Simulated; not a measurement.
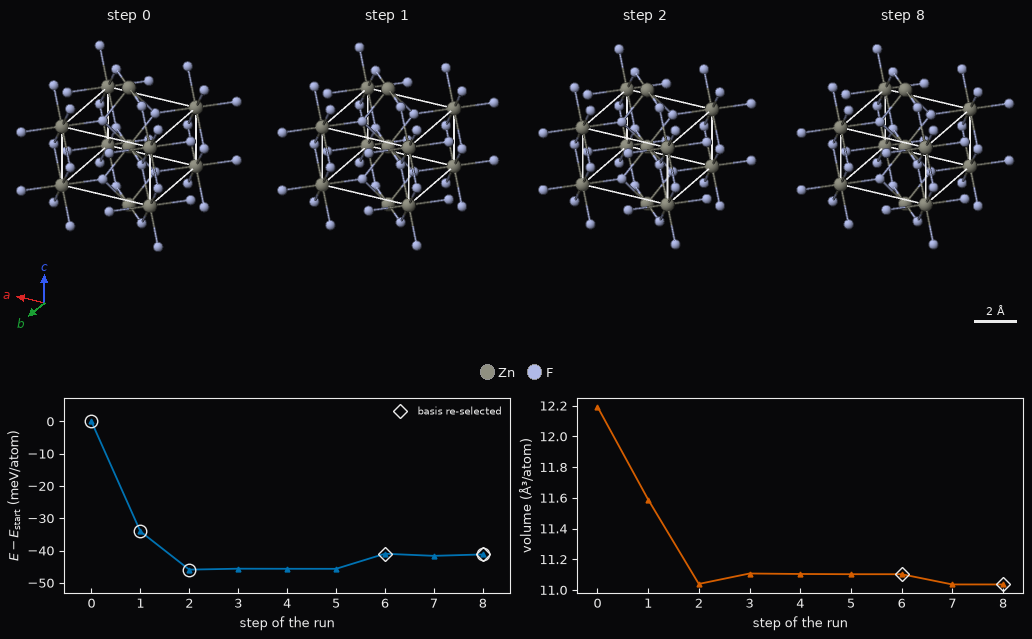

Frames of a relaxation of crystalline ZnF$_{2}$ (built on the measured structure type), marked on the history of the run. Style: ball-and-stick. Shown: the cell of the calculation, from a free direction.

These are results of DFT, LDA, plane waves, PAW, not measurements.

Input
```yaml
crystal:
  lattice:
    - [4.8000350885, 0.0, 0.0]
    - [0.0, 4.8000350885, 0.0]
    - [0.0, 0.0, 3.1754914817]
  atoms:
    - { symbol: Zn, position: [0.0, 0.0, 0.0] }
    - { symbol: Zn, position: [0.5, 0.5, 0.5] }
    - { symbol: F, position: [0.3043835385, 0.3043835385, 0.0] }
    - { symbol: F, position: [0.1956164615, 0.8043835385, 0.5] }
    - { symbol: F, position: [0.6956164615, 0.6956164615, 0.0] }
    - { symbol: F, position: [0.8043835385, 0.1956164615, 0.5] }
kpoints:
  mp_grid: { grid: [6, 6, 8] }
hamiltonian:
  xc: lda
scf:
  occupations: { method: fermi_dirac, width: 0.02 }
relax:
  f_tol: 0.005
  cell: {}
output:
  write_density: true
  write_potential: true
  elf: true
  volumetric_format: npy
```

Run as
```bash
dft run input.yaml --threads 2 --pin off --max-ram 29491MiB --backend cpu --events-out ev --progress --plain --runs-dir out
```

Question: Describe the path.

Answer: The largest moves relative to the cell, 0.007 Å, are those of F3, F4, F5 and F6. F3 goes along [−1 −1 0]. Zn stays in place. The volume changes by −9.5 %, with a = b 4.800 → 4.631 Å (−3.5 %), c 3.175 → 3.088 Å (−2.8 %). Near-neighbour distances that change, for instance: Zn1–F3 2.066 → 1.986 Å, Zn1–F4 2.070 → 2.011 Å. The space group stays P4_2/mnm (No. 136). The energy falls by 41.2 meV per atom in 6 accepted moves (8 points after the start). Largest force component: 0.084 eV/Å at the start, 0.0008 eV/Å at the end. The pressure goes from −10.50 to −0.04 GPa. The SCF was repeated twice at an unchanged geometry on a basis and grid sized afresh for the cell, which shifted the energy by 4.7 meV per atom at most. The run took 23 s on 2 threads of AMD EPYC 7R13 Processor (Zen 3) (shared host), peak memory 0.54 GiB. Energy changes below include the shifts from bases selected anew. From step 0 to 1: volume −5.0 %, energy −34.0 meV per atom. From step 1 to 2: volume −4.7 %, energy −11.8 meV per atom. From step 2 to 8: energy +4.7 meV per atom.

```json
{"step": "0", "E − E(0), meV/atom": "0.00", "largest force component, eV/Å": "0.0837", "pressure, GPa": "-10.50", "volume, Å³/atom": "12.194", "note": ""}
{"step": "1", "E − E(0), meV/atom": "-34.04", "largest force component, eV/Å": "0.0172", "pressure, GPa": "-5.23", "volume, Å³/atom": "11.590", "note": ""}
{"step": "2", "E − E(0), meV/atom": "-45.88", "largest force component, eV/Å": "0.0257", "pressure, GPa": "0.87", "volume, Å³/atom": "11.040", "note": ""}
{"step": "3", "E − E(0), meV/atom": "-45.60", "largest force component, eV/Å": "0.0019", "pressure, GPa": "-0.03", "volume, Å³/atom": "11.108", "note": ""}
{"step": "4", "E − E(0), meV/atom": "-45.62", "largest force component, eV/Å": "0.0005", "pressure, GPa": "0.00", "volume, Å³/atom": "11.105", "note": ""}
{"step": "5", "E − E(0), meV/atom": "-45.64", "largest force component, eV/Å": "0.0000", "pressure, GPa": "0.00", "volume, Å³/atom": "11.103", "note": ""}
{"step": "6", "E − E(0), meV/atom": "-40.96", "largest force component, eV/Å": "0.0010", "pressure, GPa": "-0.79", "volume, Å³/atom": "11.103", "note": "same geometry, new basis"}
{"step": "7", "E − E(0), meV/atom": "-41.61", "largest force component, eV/Å": "0.0007", "pressure, GPa": "0.01", "volume, Å³/atom": "11.037", "note": ""}
{"step": "8", "E − E(0), meV/atom": "-41.18", "largest force component, eV/Å": "0.0008", "pressure, GPa": "-0.04", "volume, Å³/atom": "11.037", "note": "same geometry, new basis"}
```
